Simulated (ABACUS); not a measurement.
# Electronic-structure run, with input and output: InAs

System: InAs (F-43m, 2 atoms in the cell).
Method: Kohn-Sham DFT of a periodic cell, revTPSS, SG15 ONCV 1.2 PBE, no spin polarisation (ABACUS 3.10.1).

The structure derives from an entry of the Crystallography Open Database. It belongs to a series of runs on one base structure; here: bands on the converged density.

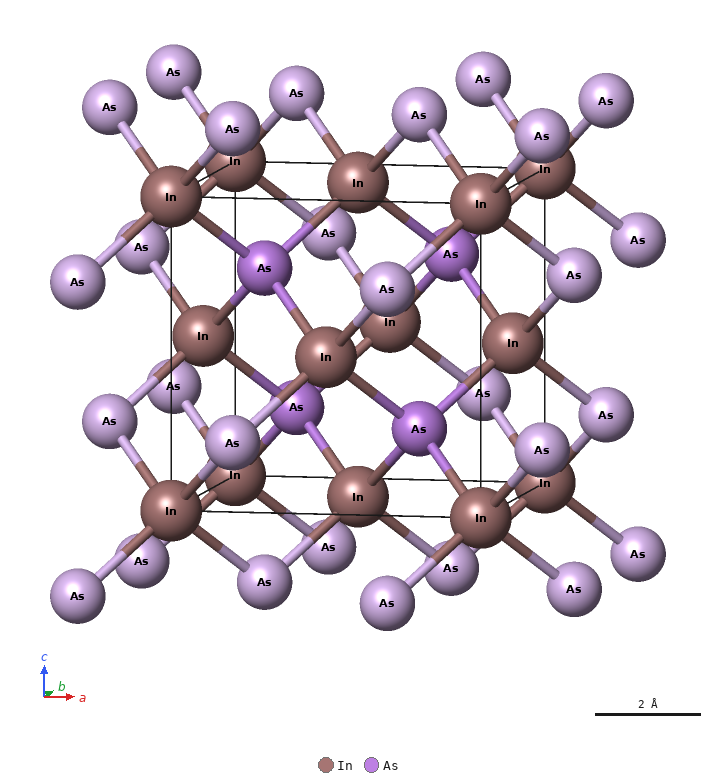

*The structure as given in the input (ball-and-stick view of the cell 4 times as large as that of the calculation, set on its symmetry axes, seen slightly off an axis; neighbours outside the cell are drawn fainter).*

Near neighbours in the crystal (not all of them lie inside the picture): In has 4 As at 2.61 Å; As has 4 In at 2.61 Å.

## Summary

- outcome: converged
- space group (tolerance 0.01 Å): F-43m (216)
- electrons treated: 18
- Fermi energy of the self-consistent step: 7.282 eV
- hardware: 4 threads of AMD EPYC (Zen 3), 16 GiB of memory available, shared host
- wall time: 77 s (CPU time 5.1 min)
- peak memory: 0.64 GiB

## Input file
```
INPUT_PARAMETERS
suffix              InAs
calculation         nscf
basis_type          pw
pseudo_dir          ./
symmetry            -1
dft_functional      MGGA_X_REVTPSS+MGGA_C_REVTPSS
ecutwfc             97.0
pseudo_rcut         10
nspin               1
nbands              19
ks_solver           dav
smearing_method     fd
smearing_sigma      0.00367493
scf_thr             1e-08
scf_nmax            100
mixing_type         broyden
mixing_beta         0.7
mixing_tau          1
init_chg            file
pw_diag_thr         1e-07
out_band            1
kpar                4
```

## File STRU
```
ATOMIC_SPECIES
In 114.8180 In_ONCV_PBE-1.2.upf
As 74.9216 As_ONCV_PBE-1.2.upf

LATTICE_CONSTANT
1.8897261246

LATTICE_VECTORS
-3.0180000000 0.0000000000 3.0180000000
0.0000000000 3.0180000000 3.0180000000
-3.0180000000 3.0180000000 0.0000000000

ATOMIC_POSITIONS
Direct

In
0.0
1
0.0000000000 0.0000000000 0.0000000000 1 1 1

As
0.0
1
0.2500000000 0.2500000000 0.2500000000 1 1 1
```

## File KPT
```
K_POINTS
12
Line
0.00000000 0.00000000 0.00000000 10 // G
0.50000000 0.00000000 0.50000000 10 // X
0.50000000 0.25000000 0.75000000 10 // W
0.37500000 0.37500000 0.75000000 10 // K
0.00000000 0.00000000 0.00000000 10 // G
0.50000000 0.50000000 0.50000000 10 // L
0.62500000 0.25000000 0.62500000 10 // U
0.50000000 0.25000000 0.75000000 10 // W
0.50000000 0.50000000 0.50000000 10 // L
0.37500000 0.37500000 0.75000000 1 // K
0.62500000 0.25000000 0.62500000 10 // U
0.50000000 0.00000000 0.50000000 1 // X
```

Launched with:
```bash
OMP_NUM_THREADS=1 mpirun -np 4 abacus > log
```

## What the program printed
```
ABACUS v3.10.1

               Atomic-orbital Based Ab-initio Computation at UStc

 ------------------------------------------------------------------------------------

 READING GENERAL INFORMATION
                           global_out_dir = OUT.InAs/
                           global_in_card = INPUT
                               pseudo_dir = ./
                              orbital_dir =
                                    DSIZE = 4
                                    GSIZE = 1

 READING UNITCELL INFORMATION
                                    ntype = 2
                  lattice constant (Bohr) = 1.88973
              lattice constant (Angstrom) = 1

 READING ATOM TYPE 1
                               atom label = In
                      L=0, number of zeta = 1
                      L=1, number of zeta = 1
                      L=2, number of zeta = 1
             number of atom for this type = 1

 READING ATOM TYPE 2
                               atom label = As
                      L=0, number of zeta = 1
                      L=1, number of zeta = 1
                      L=2, number of zeta = 1
             number of atom for this type = 1

                        TOTAL ATOM NUMBER = 2
DIRECT COORDINATES
    atom                   x                   y                   z     mag                  vx                  vy                  vz
taud_In1            0.0000000000        0.0000000000        0.0000000000  0.0000        0.0000000000        0.0000000000        0.0000000000
taud_As1            0.2500000000        0.2500000000        0.2500000000  0.0000        0.0000000000        0.0000000000        0.0000000000

                          Volume (Bohr^3) = 371.009
                             Volume (A^3) = 54.9778

 Lattice vectors: (Cartesian coordinate: in unit of a_0)
               -3.018                  +0              +3.018
                   +0              +3.018              +3.018
               -3.018              +3.018                  +0
 Reciprocal vectors: (Cartesian coordinate: in unit of 2 pi/a_0)
            -0.165673           -0.165673           +0.165673
            +0.165673           +0.165673           +0.165673
            -0.165673           +0.165673           -0.165673
 The esolver type has been set to : ksdft_pw

                PAO radial cut off (Bohr) = 10

 Read in pseudopotential file is In_ONCV_PBE-1.2.upf
                     pseudopotential type = NC
          exchange-correlation functional = PBE
                 nonlocal core correction = 0
                        valence electrons = 13
                                     lmax = 2
                           number of zeta = 0
                     number of projectors = 6
                           L of projector = 0
                           L of projector = 0
                           L of projector = 1
                           L of projector = 1
                           L of projector = 2
                           L of projector = 2
 XC functional updated to : MGGA_X_REVTPSS+MGGA_C_REVTPSS
          exchange-correlation functional = MGGA_X_REVTPSS+MGGA_C_REVTPSS
                PAO radial cut off (Bohr) = 10

 Read in pseudopotential file is As_ONCV_PBE-1.2.upf
                     pseudopotential type = NC
          exchange-correlation functional = PBE
                 nonlocal core correction = 0
                        valence electrons = 5
                                     lmax = 2
                           number of zeta = 0
                     number of projectors = 6
                           L of projector = 0
                           L of projector = 0
                           L of projector = 1
                           L of projector = 1
                           L of projector = 2
                           L of projector = 2
 XC functional updated to : MGGA_X_REVTPSS+MGGA_C_REVTPSS
          exchange-correlation functional = MGGA_X_REVTPSS+MGGA_C_REVTPSS
     initial pseudo atomic orbital number = 0

 SETUP THE ELECTRONS NUMBER
            electron number of element In = 13
      total electron number of element In = 13
            electron number of element As = 5
      total electron number of element As = 5
            AUTOSET number of electrons:  = 18
                           occupied bands = 9
                                   NBANDS = 19
                                   NLOCAL = 18

%%%%%%%%%%%%%%%%%%%%%%%%%%%%%%%%%%%%%%%%%%%%%%%%%%%%%%%%%%%%%%%%%%%%%%%%%%%%%%%%%%%%%%%%%%%%%%%%%%%%%%%%%%
 Warning: the number of valence electrons in pseudopotential > 3 for In: [Kr] 4d10 5s2 5p1
 Pseudopotentials with additional electrons can yield (more) accurate outcomes, but may be less efficient.
 If you're confident that your chosen pseudopotential is appropriate, you can safely ignore this warning.
%%%%%%%%%%%%%%%%%%%%%%%%%%%%%%%%%%%%%%%%%%%%%%%%%%%%%%%%%%%%%%%%%%%%%%%%%%%%%%%%%%%%%%%%%%%%%%%%%%%%%%%%%%

 SETUP THE PLANE WAVE BASIS
 energy cutoff for charge/potential (unit:Ry) = 388
            fft grid for charge/potential = [ 54, 54, 54 ]
                        fft grid division = [ 1, 1, 1 ]
        big fft grid for charge/potential = [ 54, 54, 54 ]
                                     nbxx = 157464
                                     nrxx = 157464

 SETUP PLANE WAVES FOR CHARGE/POTENTIAL
                    number of plane waves = 47831
                         number of sticks = 1735

 PARALLEL PW FOR CHARGE/POTENTIAL
     PROC   COLUMNS(POT)             PW
        1           1735          47831
 --------------- sum -------------------
        1           1735          47831
                            number of |g| = 428
                                  max |g| = 34.9955
                                  min |g| = 0

----------- Double Check Mixing Parameters Begin ------------
mixing_type: broyden
mixing_beta: 0.7
mixing_gg0: 1
mixing_gg0_min: 0.1
mixing_ndim: 8
----------- Double Check Mixing Parameters End ------------

 SETUP K-POINTS
                                    nspin = 1
                                   nkstot = 102
K-POINTS DIRECT COORDINATES
 KPOINTS    DIRECT_X    DIRECT_Y    DIRECT_Z  WEIGHT
       1  0.00000000  0.00000000  0.00000000  1.0000
       2  0.05000000  0.00000000  0.05000000  1.0000
       3  0.10000000  0.00000000  0.10000000  1.0000
       4  0.15000000  0.00000000  0.15000000  1.0000
       5  0.20000000  0.00000000  0.20000000  1.0000
       6  0.25000000  0.00000000  0.25000000  1.0000
       7  0.30000000  0.00000000  0.30000000  1.0000
       8  0.35000000  0.00000000  0.35000000  1.0000
       9  0.40000000  0.00000000  0.40000000  1.0000
      10  0.45000000  0.00000000  0.45000000  1.0000
      11  0.50000000  0.00000000  0.50000000  1.0000
      12  0.50000000  0.02500000  0.52500000  1.0000
      13  0.50000000  0.05000000  0.55000000  1.0000
      14  0.50000000  0.07500000  0.57500000  1.0000
      15  0.50000000  0.10000000  0.60000000  1.0000
      16  0.50000000  0.12500000  0.62500000  1.0000
      17  0.50000000  0.15000000  0.65000000  1.0000
      18  0.50000000  0.17500000  0.67500000  1.0000
      19  0.50000000  0.20000000  0.70000000  1.0000
      20  0.50000000  0.22500000  0.72500000  1.0000
      21  0.50000000  0.25000000  0.75000000  1.0000
      22  0.48750000  0.26250000  0.75000000  1.0000
      23  0.47500000  0.27500000  0.75000000  1.0000
      24  0.46250000  0.28750000  0.75000000  1.0000
      25  0.45000000  0.30000000  0.75000000  1.0000
      26  0.43750000  0.31250000  0.75000000  1.0000
      27  0.42500000  0.32500000  0.75000000  1.0000
      28  0.41250000  0.33750000  0.75000000  1.0000
      29  0.40000000  0.35000000  0.75000000  1.0000
      30  0.38750000  0.36250000  0.75000000  1.0000
[... 72 further k points ...]

           k-point number in this process = 26
       minimum distributed K point number = 25

[... K-POINTS CARTESIAN COORDINATES: 26 rows ...]

[... K-POINTS DIRECT COORDINATES: 26 rows ...]

 SETUP PLANE WAVES FOR WAVE FUNCTIONS
     energy cutoff for wavefunc (unit:Ry) = 97
              fft grid for wave functions = [ 54, 54, 54 ]
                    number of plane waves = 7239
                         number of sticks = 499

 PARALLEL PW FOR WAVE FUNCTIONS
     PROC   COLUMNS(POT)             PW
        1            499           7239
 --------------- sum -------------------
        1            499           7239

 SETUP NONLOCAL PSEUDOPOTENTIALS IN PLANE WAVE BASIS
 In non-local projectors:
 projector 1 L=0
 projector 2 L=0
 projector 3 L=1
 projector 4 L=1
 projector 5 L=2
 projector 6 L=2
 As non-local projectors:
 projector 1 L=0
 projector 2 L=0
 projector 3 L=1
 projector 4 L=1
 projector 5 L=2
 projector 6 L=2
      TOTAL NUMBER OF NONLOCAL PROJECTORS = 36

 Init Non-Local PseudoPotential table :
 Init Non-Local-Pseudopotential done.

                                     npwx = 6008

 -------------------------------------------
 NONSELF-CONSISTENT
 -------------------------------------------
                                 init_chg = file
 try to read charge from file
 Read in the charge density: OUT.InAs//InAs-CHARGE-DENSITY.restart
 try to read kinetic energy density from file
 Read in the kinetic energy density: OUT.InAs//InAs-TAU-DENSITY.restart

 PW ALGORITHM --------------- ION=   1  ELEC=   1--------------------------------

 k(1/102) Iter steps (avg)=13 threshold=1e-07

 k(2/102) Iter steps (avg)=14 threshold=1e-07

 k(3/102) Iter steps (avg)=14 threshold=1e-07

 k(4/102) Iter steps (avg)=13 threshold=1e-07

 k(5/102) Iter steps (avg)=13 threshold=1e-07
 k(6/102) Iter steps (avg)=14 threshold=1e-07
 k(7/102) Iter steps (avg)=16 threshold=1e-07
 k(8/102) Iter steps (avg)=20 threshold=1e-07
 k(9/102) Iter steps (avg)=20 threshold=1e-07
 k(10/102) Iter steps (avg)=19 threshold=1e-07
 k(11/102) Iter steps (avg)=15 threshold=1e-07
 k(12/102) Iter steps (avg)=16 threshold=1e-07
 k(13/102) Iter steps (avg)=19 threshold=1e-07
 k(14/102) Iter steps (avg)=23 threshold=1e-07
 k(15/102) Iter steps (avg)=21 threshold=1e-07
 k(16/102) Iter steps (avg)=21 threshold=1e-07
 k(17/102) Iter steps (avg)=19 threshold=1e-07
 k(18/102) Iter steps (avg)=24 threshold=1e-07
 k(19/102) Iter steps (avg)=21 threshold=1e-07
 k(20/102) Iter steps (avg)=21 threshold=1e-07

 k(21/102) Iter steps (avg)=20 threshold=1e-07
 k(22/102) Iter steps (avg)=20 threshold=1e-07
 k(23/102) Iter steps (avg)=19 threshold=1e-07
 k(24/102) Iter steps (avg)=17 threshold=1e-07
 k(25/102) Iter steps (avg)=19 threshold=1e-07
 k(26/102) Iter steps (avg)=18 threshold=1e-07
[... levels at 26 k points of this process ...]

 Density error is 0.00000000000
                          Error Threshold = 1.00000000000e-07
----------------------------------------------------------
     Energy           Rydberg                 eV
----------------------------------------------------------
 E_KohnSham     -116.9735762796      -1591.5071528398
 E_KS(sigma->0) -116.9733812105      -1591.5044987891
 E_Harris       -116.9735762796      -1591.5071528398
 E_band         -3.8177019433        -51.9424996943
 E_one_elec     -44.3675341085       -603.6512700849
 E_Hartree      31.3389214184        426.3879004642
 E_xc           -16.8254069500       -228.9214056883
 E_Ewald        -87.1191665014       -1185.3170694294
 E_entropy(-TS) -0.0003901381        -0.0053081015
 E_descf        0.0000000000         0.0000000000
 E_exx          0.0000000000         0.0000000000
 E_Fermi        0.5370897934         7.3074815285
----------------------------------------------------------

 charge density convergence is achieved
 final etot is -1591.5071528 eV
 EFERMI = 7.3074815285 eV

 STATE ENERGY(eV) AND OCCUPATIONS    NSPIN == 1
 1/26 kpoint (Cartesian) = 0.0000 0.0000 0.0000 (5961 pws)
       1       -7.09218      0.0196078
       2       -7.09218      0.0196078
       3       -7.09218      0.0196078
       4       -6.96464      0.0196078
       5       -6.96464      0.0196078
       6       -4.87279      0.0196078
       7        7.07228      0.0194318
       8        7.24648      0.0151383
       9        7.24648      0.0151383
      10        7.24648      0.0151383
      11        11.2066    2.65904e-36
      12        11.2066    2.65904e-36
      13        11.2066    2.65904e-36
      14        14.6407    3.95264e-66
      15        17.1636    4.82667e-88
      16        17.1636    4.82665e-88
      17        17.7994        0.00000
      18        17.7994        0.00000
      19        17.7994        0.00000

 2/26 kpoint (Cartesian) = -0.016567 0.0000 0.0000 (5977 pws)
       1       -7.09901      0.0196078
       2       -7.09009      0.0196078
       3       -7.09009      0.0196078
       4       -6.96540      0.0196078
       5       -6.96403      0.0196078
       6       -4.83588      0.0196078
       7        6.38831      0.0196078
       8        7.14132      0.0189259
       9        7.14132      0.0189259
      10        7.93123    7.49242e-08
      11        11.0524    5.81391e-35
      12        11.3501    1.51034e-37
      13        11.3501    1.51033e-37
      14        14.8736    3.74557e-68
      15        16.3941    2.32879e-81
      16        17.1925    2.70709e-88
      17        17.8806        0.00000
      18        17.8806        0.00000
      19        18.3525        0.00000

 3/26 kpoint (Cartesian) = -0.033135 0.0000 0.0000 (5990 pws)
       1       -7.11800      0.0196078
       2       -7.08400      0.0196078
       3       -7.08400      0.0196078
       4       -6.96780      0.0196078
       5       -6.96226      0.0196078
       6       -4.72702      0.0196078
       7        5.63593      0.0196078
       8        6.86843      0.0196048
       9        6.86843      0.0196048
      10        8.67295    2.70474e-14
      11        10.6864    8.77962e-32
      12        11.7374    6.53043e-41
      13        11.7374    6.53042e-41
      14        15.2860    9.80640e-72
      15        15.6171    1.30708e-74
      16        17.2790    4.80033e-89
      17        18.1243        0.00000
      18        18.1243        0.00000
      19        18.8121        0.00000

 4/26 kpoint (Cartesian) = -0.049702 0.0000 0.0000 (5998 pws)
       1       -7.14555      0.0196078
       2       -7.07443      0.0196078
       3       -7.07443      0.0196078
       4       -6.97194      0.0196078
       5       -6.95950      0.0196078
       6       -4.55146      0.0196078
       7        4.89827      0.0196078
       8        6.50922      0.0196078
       9        6.50922      0.0196078
      10        9.34220    4.16004e-20
      11        10.2543    4.97006e-28
      12        12.2865    1.10863e-45
      13        12.2865    1.10863e-45
      14        14.5696    1.63699e-65
      15        16.3570    4.89189e-81
      16        17.4221        0.00000
      17        18.5299        0.00000
      18        18.5299        0.00000
      19        19.1962        0.00000

 5/26 kpoint (Cartesian) = -0.066269 0.0000 0.0000 (6002 pws)
       1       -7.17744      0.0196078
       2       -7.06224      0.0196078
       3       -7.06224      0.0196078
       4       -6.97760      0.0196078
       5       -6.95602      0.0196078
       6       -4.31705      0.0196078
       7        4.18052      0.0196078
       8        6.12868      0.0196078
       9        6.12868      0.0196078
      10        9.79279    5.07349e-24
      11        9.88457    8.09388e-25
      12        12.9323    2.72730e-51
      13        12.9323    2.72730e-51
      14        14.0693    3.63229e-61
      15        17.3025    2.99588e-89
      16        17.6201        0.00000
      17        19.0954        0.00000
      18        19.0954        0.00000
      19        19.6520        0.00000

 6/26 kpoint (Cartesian) = -0.082836 0.0000 0.0000 (5982 pws)
       1       -7.20988      0.0196078
       2       -7.04855      0.0196078
       3       -7.04855      0.0196078
       4       -6.98427      0.0196078
       5       -6.95216      0.0196078
       6       -4.03437      0.0196078
       7        3.48931      0.0196078
       8        5.76720      0.0196078
       9        5.76720      0.0196078
      10        9.46427    3.62063e-21
      11        10.0523    2.82818e-26
      12        13.6346    2.16730e-57
      13        13.6346    2.16730e-57
      14        14.0023    1.38660e-60
      15        17.8690        0.00000
      16        18.2770        0.00000
      17        19.8155        0.00000
      18        19.8155        0.00000
      19        20.2499        0.00000

[... levels at 20 further k points ...]

 --------------------------------------------
 !FINAL_ETOT_IS -1591.507152839823 eV
 --------------------------------------------

 Output bands in file: OUT.InAs/BANDS_1.dat
```

## Standard output
```
ABACUS v3.10.1

               Atomic-orbital Based Ab-initio Computation at UStc

 dft_functional readin is: MGGA_X_REVTPSS+MGGA_C_REVTPSS
 dft_functional in pseudopot file is: PBE
 Please make sure this is what you need
 dft_functional readin is: MGGA_X_REVTPSS+MGGA_C_REVTPSS
 dft_functional in pseudopot file is: PBE
 Please make sure this is what you need

%%%%%%%%%%%%%%%%%%%%%%%%%%%%%%%%%%%%%%%%%%%%%%%%%%%%%%%%%%%%%%%%%%%%%%%%%%%%%%%%%%%%%%%%%%%%%%%%%%%%%%%%%
 Warning: the number of valence electrons in pseudopotential > 3 for In: [Kr] 4d10 5s2 5p1
 Pseudopotentials with additional electrons can yield (more) accurate outcomes, but may be less efficient.
 If you're confident that your chosen pseudopotential is appropriate, you can safely ignore this warning.
%%%%%%%%%%%%%%%%%%%%%%%%%%%%%%%%%%%%%%%%%%%%%%%%%%%%%%%%%%%%%%%%%%%%%%%%%%%%%%%%%%%%%%%%%%%%%%%%%%%%%%%%%

 UNIFORM GRID DIM        : 54 * 54 * 54
 UNIFORM GRID DIM(BIG)   : 54 * 54 * 54
func,idMGGA_X_REVTPSS 212
func,idMGGA_C_REVTPSS 241
 ---------------------------------------------------------
 ---------------------------------------------------------
 SPIN    KPOINTS         PROCESSORS  THREADS
 1       102             4           4
 ---------------------------------------------------------
 Use plane wave basis
 ---------------------------------------------------------
 ELEMENT NATOM       XC
 In      1
 As      1
 ---------------------------------------------------------
 Initial plane wave basis and FFT box
 ---------------------------------------------------------
 -------------------------------------------
 NONSELF-CONSISTENT :
 -------------------------------------------
 START CHARGE      : file
 ITER       ETOT/eV          EDIFF/eV         DRHO         DKIN     TIME/s
 DA1     -1.59150715e+03   0.00000000e+00   0.0000e+00   0.0000e+00  75.56
```
